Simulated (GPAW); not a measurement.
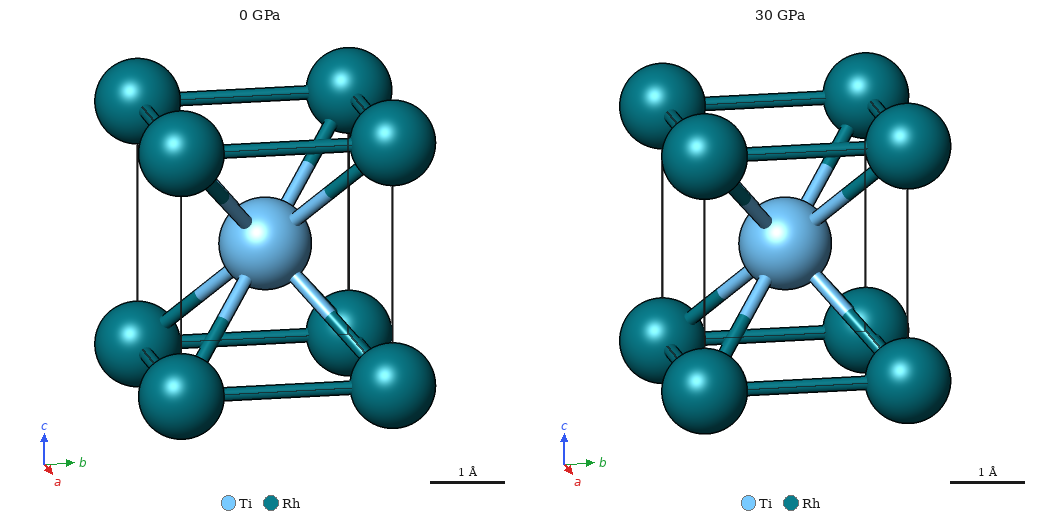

TiRh, space group P4/mmm (No. 123), relaxed (cell and atoms) under a series of hydrostatic pressures; the conventional cell is drawn at the lowest and the highest, to one scale (sticks follow a distance rule). The start was a structure as deposited in the Crystallography Open Database.

Alike in all runs: GPAW 26.7.0; functional PBEsol; potentials PAW data sets generated in the run's folder for this functional; cutoff 600 eV; k mesh 8 × 8 × 7 on the run's cell of 2 atoms; occupations fermi-dirac, width 0.05 eV; no spin polarisation; no spin-orbit coupling.

| pressure (GPa) | volume (Å³/atom) | a (Å) | c (Å) |
| --- | --- | --- | --- |
| 0.0 | 14.486 | 2.922 | 3.393 |
| 1.9 | 14.354 | 2.911 | 3.388 |
| 5.0 | ? | ? | ? |
| 10.0 | 13.870 | 2.877 | 3.352 |
| 20.1 | 13.367 | 2.842 | 3.311 |
| 30.0 | 12.952 | 2.811 | 3.279 |

### What equation of state do the given rows imply, and what volume does it predict for the missing row?

The fit gives V0 = 14.48 Å³/atom, B0 = 210 GPa and B0′ = 4.4, which puts the volume at 5.0 GPa at 14.16 Å³/atom. The run gave volume 14.161 Å³/atom; a 2.897 Å; c 3.374 Å.

### Which axis yields most up to 30 GPa?

The axes shrink nearly alike: a −3.8 %, c −3.4 %, against −10.6 % in volume.

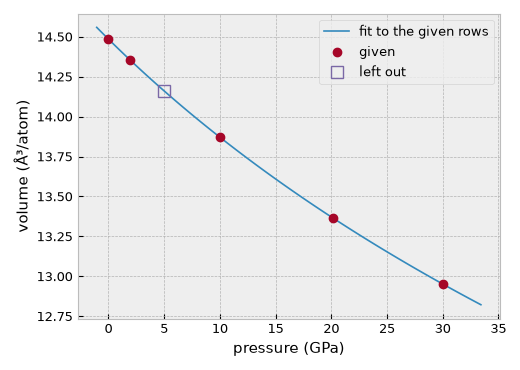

Volume against pressure, with the fit. The structure was kept in its own symmetry, so a change to another phase within this range wouldn't be seen.

Caveat: later steps reuse the first step's grids.

Run times: 6 timed runs behind this (PBEsol cell relaxation; inputs of 2 atoms) needed 3.2 to 5.9 min of wall time each (median 4.7 min), on one thread of Intel Xeon Platinum 8259CL (Skylake/Cascade Lake). The hosts were shared with other jobs.
